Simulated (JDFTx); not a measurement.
**A series of single points on CdTe**

System: CdTe (2 atoms in the cell).
Method: Kohn-Sham DFT of a periodic cell, LDA, PseudoDojo-SR-LDA-0.4.1-standard, no spin polarisation (JDFTx 1.7.0 (patched build)).

The 7 runs differ only in the geometry, by an even scaling of the cell at fixed fractional positions. The structure derives from an entry of the Crystallography Open Database.

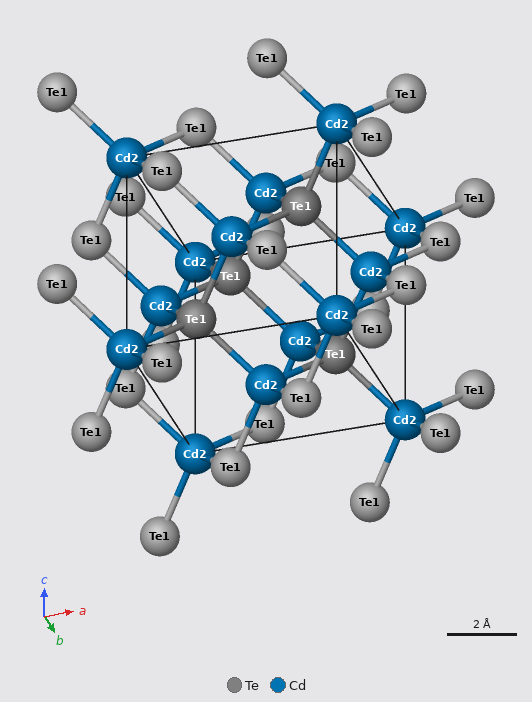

Figure 1. The structure of run 4 (ball-and-stick view of the cell 4 times as large as that of the calculation, set on its symmetry axes, seen at an oblique angle; neighbours outside the cell are drawn fainter; atoms are numbered from 1 in the order of the input). An atom can appear more than once, as a periodic image.

### Input of run 4
```
lattice Face-Centered Cubic 12.1131444589
coords-type Lattice
ion Te     0.7500000000     0.7500000000     0.7500000000 1
ion Cd     0.0000000000     0.0000000000     0.0000000000 1

ion-species pseudo/Te.upf
ion-species pseudo/Cd.upf
elec-cutoff 51 408
elec-ex-corr lda-PW
kpoint-folding 7 7 7
elec-smearing Fermi 0.0018374661
elec-n-bands 25
electronic-SCF nIterations 100 energyDiffThreshold 1e-09
electronic-minimize nIterations 30 energyDiffThreshold 1e-7
forces-output-coords Cartesian

dump-name run.$VAR
dump End Ecomponents EigStats BandEigs Kpoints Forces Stress ElecDensity Dtot KEdensity
```

Command:
```bash
jdftx -c 1 -i CdTe.in -o CdTe.out
```

Lattice vectors (Å) and fractional positions of run 4:
```
   0.000000    3.205000    3.205000
   3.205000    0.000000    3.205000
   3.205000    3.205000    0.000000
Te  0.750000  0.750000  0.750000
Cd  0.000000  0.000000  0.000000
```

Run 2 has the same physical settings and fractional positions; its lattice vectors (Å) are:
```
   0.000000    3.161684    3.161684
   3.161684    0.000000    3.161684
   3.161684    3.161684    0.000000
```

### Results, with one run withheld

```csv
run,volume per atom (Å³),"free energy per atom, from the lowest run given (meV)",pressure (GPa),gap on the mesh (eV)
1,30.947,20.25,3.36,0.80
2,31.605,?,?,?
3,32.263,2.27,1.00,0.67
4,32.922,0.00,0.02,0.61
5,33.580,1.56,−0.86,0.55
6,34.239,6.52,−1.64,0.49
7,34.897,14.52,−2.33,0.44
```

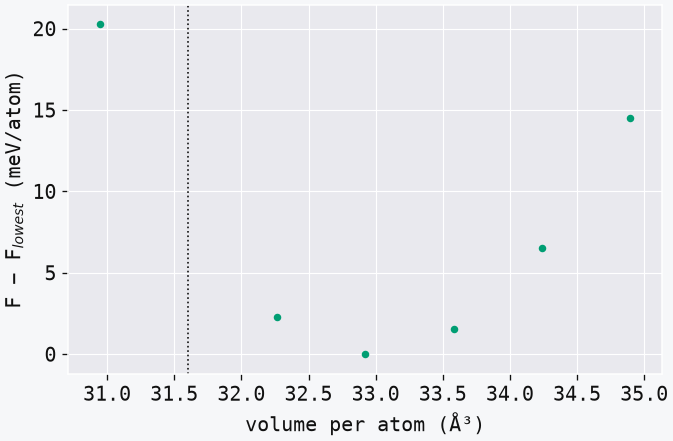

Figure 2. Free energy per atom of the runs given; the dotted line marks run 2.

What should run 2 give?

A cubic polynomial in V^(−2/3) (the Birch–Murnaghan form), fitted to the 6 runs given, misses them by at most 0.01 meV per atom. With x = V^(−2/3) − 0.09701 Å⁻², it reads F = 0.056631 − 555.25 x + 1.1272e+06 x² + 4.9318e+06 x³ (meV per atom). At run 2 it gives 8.84 meV per atom, and the run itself gives 8.84. The slope of the fit gives a pressure −dF/dV of 2.17 GPa there, and the run prints 2.11 GPa. The two needn't agree exactly: the fit is approximate, and the printed stress carries an error of its own. The fit has its minimum at 32.971 Å³ per atom, where V d²F/dV² gives 46.2 GPa: the bulk modulus at this level, since symmetry fixes the shape and the positions. The gap on the mesh goes, without turning, from 0.80 eV in run 1 to 0.44 eV in run 7; run 2 has 0.73 eV. These are gaps of this functional on this mesh, which can miss the band edges; they aren't the measured gap.

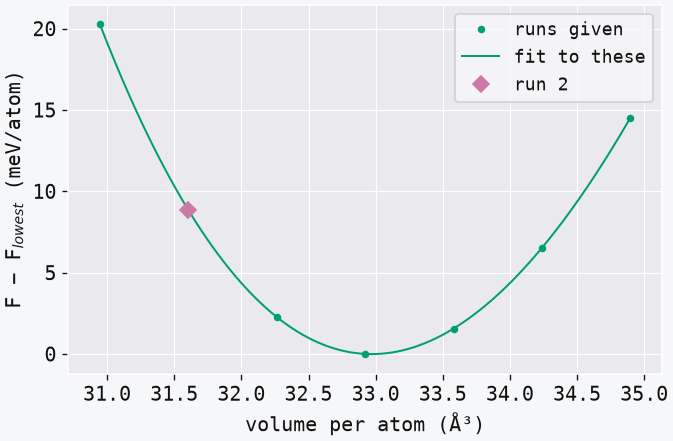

Figure 3. The fit and the withheld run.

### Some lines of the output (run 2)
```
[...]
elec-smearing Fermi 0.00183747
unit cell volume = 426.562
     Etot =     -261.6383453390113800
        F =     -261.6383455524922397
	HOMO-LUMO gap: +0.027007
	Optical gap  : +0.027007 at state 0 ( [ +0.000000 +0.000000 +0.000000 ] spin 0 )
```

Timing: 7 timed runs behind this (LDA equation of state; inputs of 2 atoms) took 2.8 to 3.4 min of wall time each (median 2.9 min), on one thread of Arm Neoverse V2. The hosts were shared with other jobs.
